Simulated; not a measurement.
## Electronic structure of Br in real space

Input

```
crystal:
  lattice:
    - [-1.3609, 1.3609, 3.39505]
    - [1.3609, -1.3609, 3.39505]
    - [1.3609, 1.3609, -3.39505]
  atoms:
    - { symbol: Br, position: [0.0, 0.0, 0.0] }
basis:
  ecutwfc: 420
kpoints:
  mp_grid: { grid: [22, 22, 22] }
hamiltonian:
  xc: lda
  pseudopotentials: { kind: paw }
  dispersion: d3bj
scf:
  occupations: { method: gaussian, width: 0.15 }
output:
  forces: true
  stress: true
  eigenvalues: true
  write_density: true
  write_potential: true
  elf: true
  volumetric_format: npy
```

Launched as:

```sh
dft run input.yaml --threads 1 --pin off --max-ram 2048MiB --backend cpu --events-out ev --progress --plain --runs-dir out
```

Below, planes, directions and counts refer to the conventional cell (a = 2.72 Å, b = 2.72 Å, c = 6.79 Å, α = 90.00°, β = 90.00°, γ = 90.00°).

Space group I4/mmm; a cell that goes back to a database of computed crystals (as listed there, or changed since), not necessarily the ambient phase; computed without spin polarisation.

Computed with an electronic-structure code, DFT LDA+D3(BJ), scalar-relativistic, plane waves, PAW.

In a PAW calculation such maps are meaningful between the atoms, not at the nuclei.

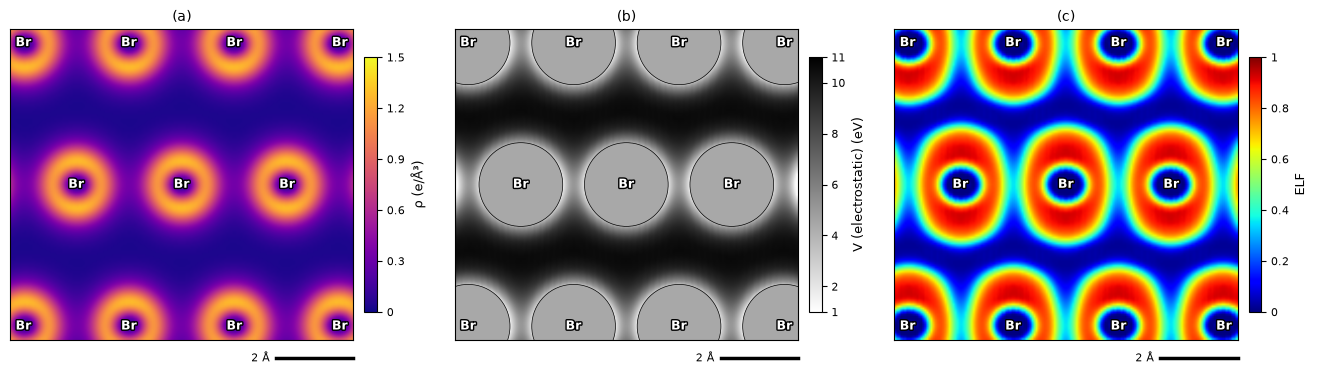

Figure 1. (a) valence electron density; (b) electrostatic potential energy of an electron; (c) electron localisation function on the (011) plane of the conventional cell. Grey discs cover the atomic cores in the potential map.

> Read the bonding off the picture.

- Atoms in the plane: Br.
- Br–Br (2.72 Å): ρ is about 0.33 e/Å³ halfway; the ELF is about 0.35 at the midpoint.
- Between the atoms the lowest density in this plane is 0.03 e/Å³.
- Outside the cores the potential energy rises away from the atoms and is highest about 1.9 Å from the nearest atoms; its zero is arbitrary.

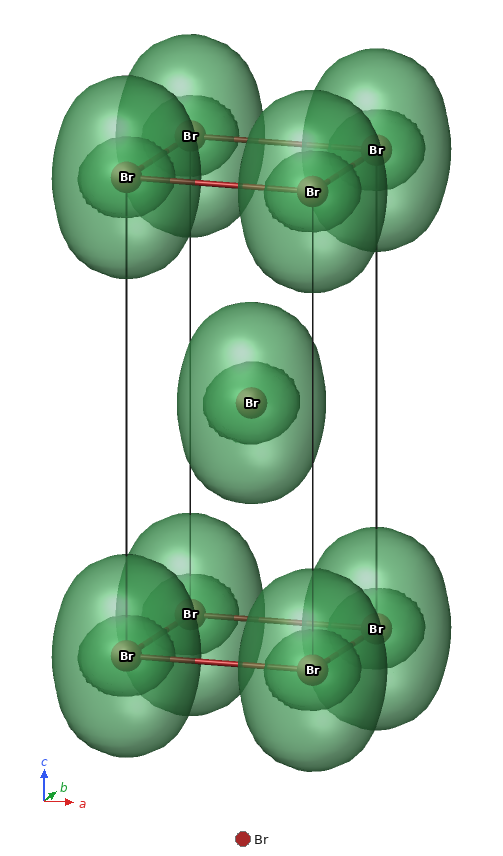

Figure 2. Isosurface of the electron localisation function at 0.7 (green), seen slightly off an axis. Only the valence region is drawn (cores and ρ < 0.01 e/Å³ removed). Sticks mark near contacts.

> Identify the bonds, lone pairs and shells in this picture.

At this value the surface marks out two regions wrapped around Br (the valence shell of each), counted in one cell of 2 atoms. Regions shared between cells count once.

> Metal or insulator at this level of theory?

It is metallic or semimetallic at this level of theory: no gap opens.

Timing: the LDA+D3(BJ) single point behind this took 30 s on one thread of Arm Neoverse N1, with a peak memory of 0.42 GiB. The host was shared, and the program was a development build.
